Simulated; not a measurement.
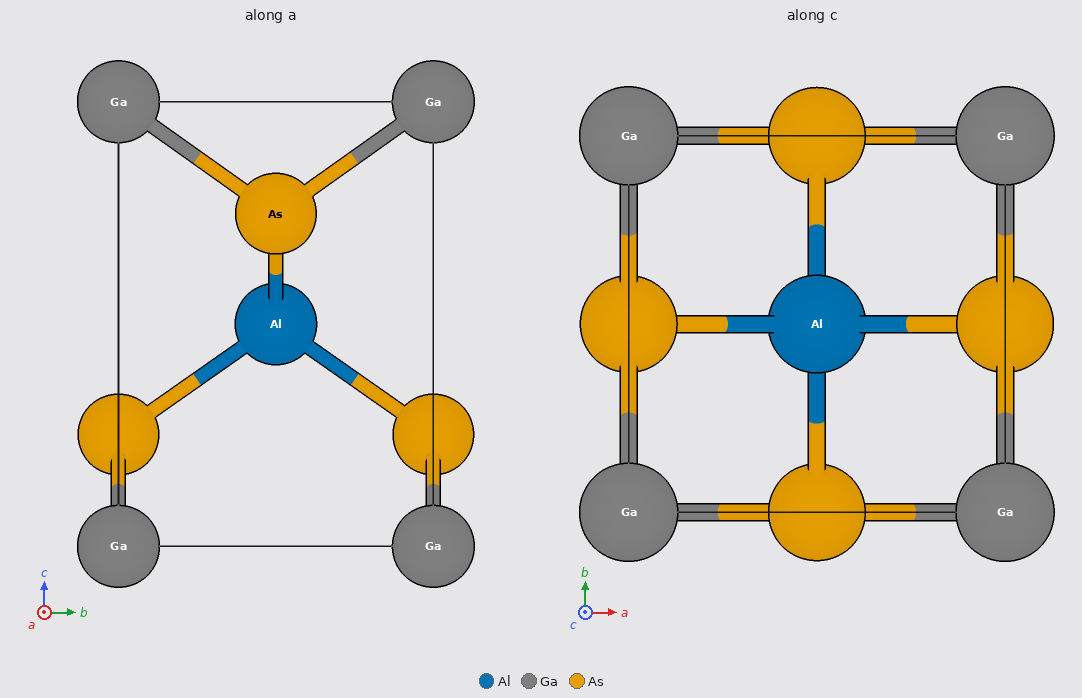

Structure drawing (ball-and-stick), viewed along the a axis and along the c axis. Thin lines show the conventional unit cell, with boundary atoms drawn in all their periodic places.

AlGaAs2, space group P-4m2 (No. 115), a = 4.06 Å, b = 4.06 Å, c = 5.73 Å, α = 90.00°, β = 90.00°, γ = 90.00°.

Results below were computed with DFT PBE, scalar-relativistic, plane waves, PAW; the settings were a cutoff energy of 420 eV, 8×8×6 k-mesh, Gaussian smearing of 0.02 eV, no spin polarisation.

### Metal or not?

A semiconductor at this level, with a gap of 0.86 eV on the k-mesh (the true edges may lie between mesh points, so the gap can be somewhat smaller).

Origin of the cell: a structure listed in the Materials Project, with elements exchanged, so it need not be a known form of the compound. The geometry is the end of a relaxation with the program, DFT PBE, scalar-relativistic, plane waves, PAW.

Run time: a run of the PBE cell relaxation behind this (4 atoms in its input) took 69 s on one thread of Intel Xeon Platinum 8175M (Skylake/Cascade Lake), with a peak memory of 0.47 GiB. The host was shared, so the time is rough. The program was a development build.
